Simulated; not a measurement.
**What a change does: single-point calculation on InP**

System: InP (F-43m, 2 atoms in the cell).
Method of run A: DFT, PBEsol, plane waves, PAW, no spin polarisation.

The structure derives from an entry of the Crystallography Open Database. Text and figures count atoms from 1; the logs count them from 0 in places.

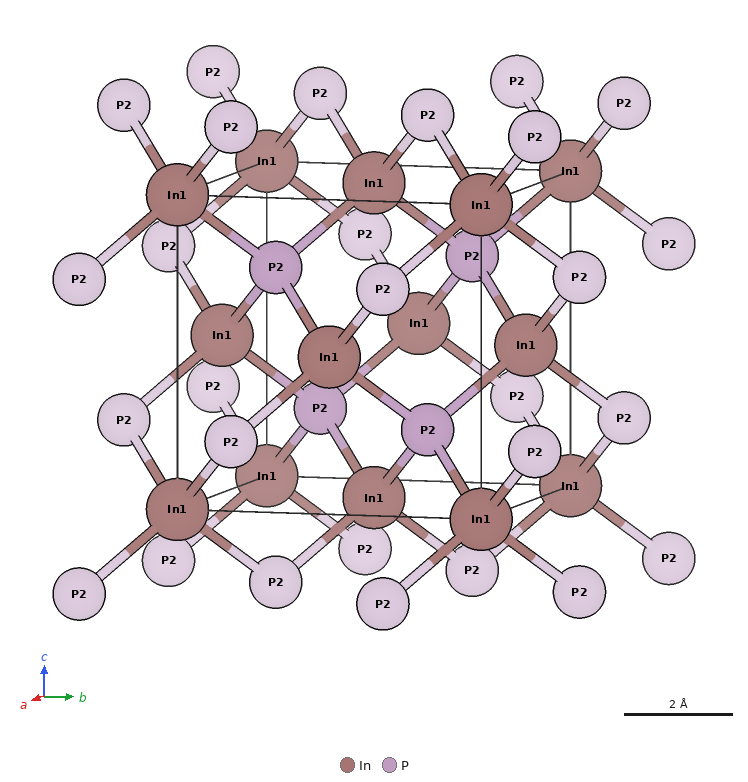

**Figure 1.** The input geometry (ball-and-stick view of the cell 4 times as large as that of the calculation, set on its symmetry axes, seen slightly off an axis; neighbours outside the cell are drawn fainter; atoms are numbered from 1 in the order of the input). Near neighbours in the crystal (not all of them lie inside the picture): In has 4 P at 2.55 Å; P has 4 In at 2.55 Å.

## The input, run A
```yaml
crystal:
  lattice:
    - [0.0, 2.9390910373, 2.9390910373]
    - [2.9390910373, 0.0, 2.9390910373]
    - [2.9390910373, 2.9390910373, 0.0]
  atoms:
    - { symbol: In, position: [0.0, 0.0, 0.0] }
    - { symbol: P, position: [0.75, 0.75, 0.75] }
basis:
  ecutwfc: 420
kpoints:
  mp_grid: { grid: [10, 10, 10] }
hamiltonian:
  xc: pbesol
scf:
  occupations: { method: tetrahedron_uncorrected }
output:
  forces: true
  eigenvalues: true
  stress: true
```

Launched with:
```bash
dft run input.yaml --threads 2 --pin off --max-ram 6144MiB --backend cpu --events-out ev --progress --plain --runs-dir out
```

Hardware: 2 threads of an x86-64 CPU, shared host.

## Output, shortened to warnings, some set-up lines, iterations and results (run A)
```
Basis set: ecut = 420 eV, 965 PW (Γ), exchange–correlation on 60×60×60 points (8 copies of the dense FFT grid, shifted against one another)
Symmetry: 24 space group operations
k-points: 47 of 1000 (time reversal used)
Initial density: superposition of atomic densities (neutral atoms: chi_scale 0, normalization atom), corrected by the library's trained network
[...]
SCF iter   1: F=—  HF=-6265.876873 eV  |F-HF|=—  |Δ(HF+E_count)|=         —  Δρ=5.44e-3  dr2=2.69e-2  ethr=1.77e-3  ⟨swp⟩=6.7  Hψ=4251  notcnv=0
SCF iter   2: F=—  HF=-6265.867335 eV  |F-HF|=—  |Δ(HF+E_count)|=   9.54e-3  Δρ=1.81e-3  dr2=1.54e-3  ethr=1.49e-4  ⟨swp⟩=3.0  Hψ=1402  notcnv=0
SCF iter   3: F=—  HF=-6265.866958 eV  |F-HF|=—  |Δ(HF+E_count)|=   3.77e-4  Δρ=5.14e-4  dr2=1.60e-4  ethr=8.54e-6  ⟨swp⟩=3.0  Hψ=1355  notcnv=0
SCF iter   4: F=—  HF=-6265.866976 eV  |F-HF|=—  |Δ(HF+E_count)|=   1.76e-5  Δρ=2.45e-4  dr2=3.08e-5  ethr=8.91e-7  ⟨swp⟩=2.4  Hψ=923  notcnv=0
SCF iter   5: F=—  HF=-6265.866989 eV  |F-HF|=—  |Δ(HF+E_count)|=   1.33e-5  Δρ=4.53e-5  dr2=1.49e-6  ethr=1.71e-7  ⟨swp⟩=3.0  Hψ=1030  notcnv=0
SCF iter   6: F=-6265.866989 eV  HF=-6265.866989 eV  |F-HF|=3.01e-9  |Δ(HF+E_count)|=   2.91e-7  Δρ=4.19e-6  dr2=7.56e-9  ethr=5.56e-10  ⟨swp⟩=4.0  Hψ=2835  notcnv=0
SCF 1 converged in 6 iterations: F = -6265.866989 eV  dr2 = 7.56e-9
SCF converged after 6 iterations
Free energy (F): -6265.866989 eV
Harris-Foulkes:  -6265.866989 eV  (|F-HF|=3.01e-9)
Internal energy: -6265.866989 eV  (E = F + TS)
E sigma→0 (E₀):  -6265.866989 eV
Fermi energy:    6.781571 eV
--- Per-component energies (eV) ---
  E_band       = -55.527088
  E_kinetic    = 313.355319
  E_local      = -1404.321982  (includes V_loc(G=0)·N_el)
  E_nonlocal   = 402.764572
  E_hartree    = 552.259271
  E_xc         = -274.038611
  E_vxc        = -160.070381  (∫ρ·V_xc dr)
  E_paw        = -4639.027461  (= ΣΔE_a)
  E_vpaw       = -311.773879  (= ΣTr[D̂ρ^β])
  E_aug_tail   = 0.000029  (compensation charges beyond the density's cutoff)
  E_ewald      = -1217.140125
  E_core_change = 0.281999  (= ΣΔE_core)
  E_smearing   = -0.000000  (= −TS)
  E_closure    = -0.000000  (closes the sum)
  Σ components = -6265.866989   (vs F -6265.866989, Δ=0.00e0)
--- Forces (eV/Å), atoms counted from 1 ---
  atom   1  In    -0.00000000     0.00000000     0.00000000
  atom   2  P      0.00000000    -0.00000000     0.00000000
  max |Σ_I F_I| component: 1.48e-16 eV/Å
--- Stress (GPa, compression-positive) ---
        0.006672       0.000000      -0.000000
        0.000000       0.006672       0.000000
       -0.000000       0.000000       0.006672
  P = ⅓ Tr σ = 0.0067 GPa (0.067 kbar)
```

For run B the input was changed thus:
```diff
+  dispersion: d3bj
-  occupations: { method: tetrahedron_uncorrected }
+  occupations: { method: tetrahedron }
```

Predict how the results change.

The total energies belong to different models, so their difference says nothing on which is more stable or more accurate. The pressure goes from 0.01 to −1.86 GPa. The number of SCF iterations is the same.

## Output, shortened to warnings, some set-up lines, iterations and results (run B)
```
Warning: output.forces, output.stress, relax.cell or npt_langevin: where a Kohn–Sham band that disperses or a degenerate level is filled in part under the method tetrahedron, the forces or the stress that this run publishes need not agree with its energy (scf.occupations.method in the input reference, under Limitations); prefer a smearing scheme for the forces or the stress
Basis set: ecut = 420 eV, 965 PW (Γ), exchange–correlation on 60×60×60 points (8 copies of the dense FFT grid, shifted against one another)
Symmetry: 24 space group operations
k-points: 47 of 1000 (time reversal used)
Initial density: superposition of atomic densities (neutral atoms: chi_scale 0, normalization atom), corrected by the library's trained network
[...]
SCF iter   1: F=—  HF=-6266.468725 eV  |F-HF|=—  |Δ(HF+E_count)|=         —  Δρ=5.44e-3  dr2=2.69e-2  ethr=1.77e-3  ⟨swp⟩=6.7  Hψ=4251  notcnv=0
SCF iter   2: F=—  HF=-6266.459187 eV  |F-HF|=—  |Δ(HF+E_count)|=   9.54e-3  Δρ=1.81e-3  dr2=1.54e-3  ethr=1.49e-4  ⟨swp⟩=3.0  Hψ=1402  notcnv=0
SCF iter   3: F=—  HF=-6266.458810 eV  |F-HF|=—  |Δ(HF+E_count)|=   3.77e-4  Δρ=5.14e-4  dr2=1.60e-4  ethr=8.54e-6  ⟨swp⟩=3.0  Hψ=1355  notcnv=0
SCF iter   4: F=—  HF=-6266.458827 eV  |F-HF|=—  |Δ(HF+E_count)|=   1.76e-5  Δρ=2.45e-4  dr2=3.08e-5  ethr=8.91e-7  ⟨swp⟩=2.4  Hψ=923  notcnv=0
SCF iter   5: F=—  HF=-6266.458841 eV  |F-HF|=—  |Δ(HF+E_count)|=   1.33e-5  Δρ=4.53e-5  dr2=1.49e-6  ethr=1.71e-7  ⟨swp⟩=3.0  Hψ=1030  notcnv=0
SCF iter   6: F=-6266.458841 eV  HF=-6266.458841 eV  |F-HF|=3.01e-9  |Δ(HF+E_count)|=   2.91e-7  Δρ=4.19e-6  dr2=7.56e-9  ethr=5.56e-10  ⟨swp⟩=4.0  Hψ=2835  notcnv=0
SCF 1 converged in 6 iterations: F = -6266.458841 eV  dr2 = 7.56e-9
SCF converged after 6 iterations
Stability not checked: this state was not tested for a lower state beside it, because cold or Methfessel-Paxton smearing, or corrected tetrahedra, fill the levels in a way that the test cannot read (fill_not_monotonic; see scf.lower_state_search)
Free energy (F): -6266.458841 eV
Harris-Foulkes:  -6266.458841 eV  (|F-HF|=3.01e-9)
Internal energy: -6266.458841 eV  (E = F + TS)
E sigma→0 (E₀):  -6266.458841 eV
Fermi energy:    6.781571 eV
--- Per-component energies (eV) ---
  E_band       = -55.527088
  E_kinetic    = 313.355319
  E_local      = -1404.321982  (includes V_loc(G=0)·N_el)
  E_nonlocal   = 402.764572
  E_hartree    = 552.259271
  E_xc         = -274.038611
  E_vxc        = -160.070381  (∫ρ·V_xc dr)
  E_paw        = -4639.027461  (= ΣΔE_a)
  E_vpaw       = -311.773879  (= ΣTr[D̂ρ^β])
  E_aug_tail   = 0.000029  (compensation charges beyond the density's cutoff)
  E_ewald      = -1217.140125
  E_disp       = -0.591852  (pairwise vdW)
  E_core_change = 0.281999  (= ΣΔE_core)
  E_smearing   = -0.000000  (= −TS)
  E_closure    = -0.000000  (closes the sum)
  Σ components = -6266.458841   (vs F -6266.458841, Δ=0.00e0)
--- Forces (eV/Å), atoms counted from 1 ---
  atom   1  In    -0.00000000     0.00000000     0.00000000
  atom   2  P      0.00000000    -0.00000000     0.00000000
  max |Σ_I F_I| component: 1.48e-16 eV/Å
--- Stress (GPa, compression-positive) ---
       -1.864898       0.000000      -0.000000
        0.000000      -1.864898       0.000000
        0.000000       0.000000      -1.864898
  P = ⅓ Tr σ = -1.8649 GPa (-18.649 kbar)
```

## The two runs side by side

```csv
quantity,run A,run B
outcome,converged,converged
free energy per atom (eV),−3132.9335,−3133.2294
gap on the mesh (eV),0.57,0.57
pressure (GPa),0.01,−1.86
largest force (eV/Å),0.000,0.000
SCF iterations,6,6
irreducible k-points,47,47
plane waves at Γ,965,965
wall time (shared host),0.81 s,0.81 s
```
